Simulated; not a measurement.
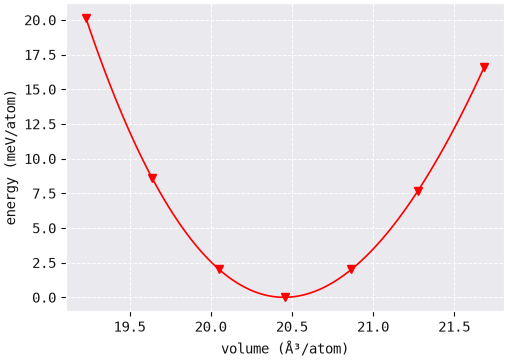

The plot gives the computed energy against volume for P, space group Cmce (No. 64).

The given structure:
```yaml
crystal:
  lattice:
    - [1.64774, -5.46504, 0.00000]
    - [1.64774, 5.46504, 0.00000]
    - [0.00000, 0.00000, 4.54364]
  atoms:
    - { symbol: P, position: [0.90414, 0.09586, 0.58882] }
    - { symbol: P, position: [0.09586, 0.90414, 0.41118] }
    - { symbol: P, position: [0.59586, 0.40414, 0.08882] }
    - { symbol: P, position: [0.40414, 0.59586, 0.91118] }
```

How it was computed, with an electronic-structure code: plane-wave DFT, no spin polarisation; energies at scaled volumes of the given cell, shape and fractions fixed, counted from the fit's minimum, third-order Birch-Murnaghan fit. Level: r2SCAN with rVV10.

- k mesh: 8×8×6
- occupations: Fermi–Dirac
- smearing width: 0.05 eV
- potentials: built-in PAW
- wave cutoff: 500 eV
- density cutoff: 2500 eV

From this curve and the settings, what does the calculation give for the pressure at the same points?

The pressure falls from 5.59 GPa at volume 19.23 Å³/atom to −4.10 GPa at 21.69 Å³/atom, and changes sign near 20.45 Å³/atom.

```csv
volume (Å³/atom),pressure (GPa)
19.23,5.59
19.64,3.51
20.05,1.65
20.46,-0.02
20.87,-1.53
21.28,-2.88
21.69,-4.10
```

Caveats: the atomic fractions, and in a volume scan the shape, are frozen while scaling, which makes layered, chain and framework solids too stiff.

Run time: the run behind this (4 atoms in its input) took 97 s (wall time) on 2 threads of Arm Neoverse V1. The host was shared with other jobs. The program was a development build.
